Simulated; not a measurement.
The coordinates of a crystal:

```
CELL_PARAMETERS angstrom
3.31882 0.00000 0.00000
0.00000 3.31882 0.00000
0.00000 0.00000 3.31882
ATOMIC_POSITIONS crystal
Ta 0.00000 0.00000 0.00000
Ta 0.50000 0.50000 0.50000
```

What crystal do these data define?

The element is tantalum. Space group: Im-3m (No. 229). Lattice: body-centred cubic. This arrangement goes by the name body-centred cubic (W type). The cell holds two atoms. The neighbours of Ta are eight Ta in a cubic arrangement at 2.87 Å. Some metal-metal contacts may not be counted. The bonds build a three-dimensional framework.

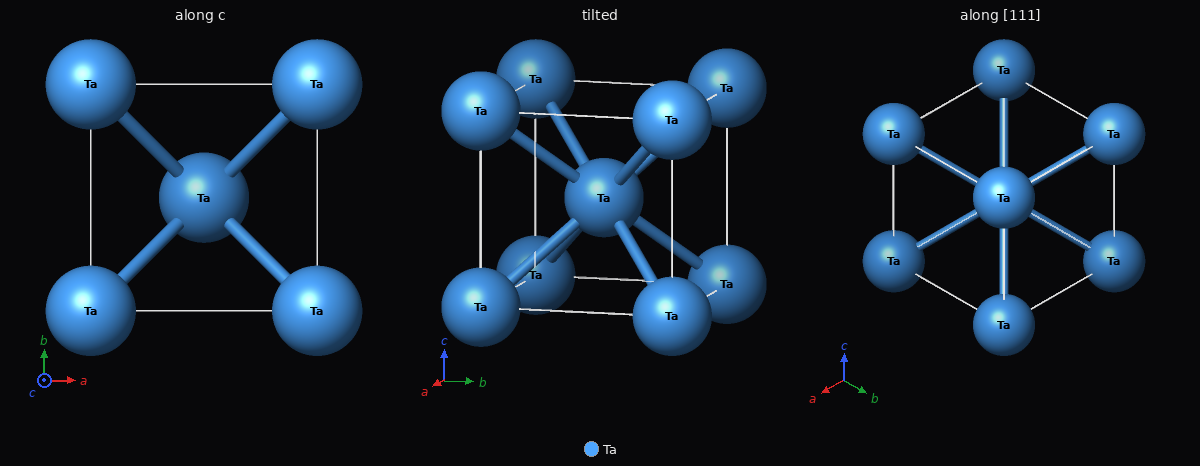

Crystal structure, ball-and-stick style, seen along the c axis, slightly off an axis and along [111]. Lines trace the edges of the conventional unit cell. Colours: tantalum blue.

The cell started as a structure listed in the Materials Project, with elements exchanged, so it need not be a known form of the compound. Relaxation method: DFT PBE, scalar-relativistic, plane waves, PAW.

Cost: a run of the PBE cell relaxation behind this took 5.4 s of wall time on one thread of Intel Xeon Platinum 8559C (Emerald Rapids), with a peak memory of 0.39 GiB. The host was shared, and the program was a development build.
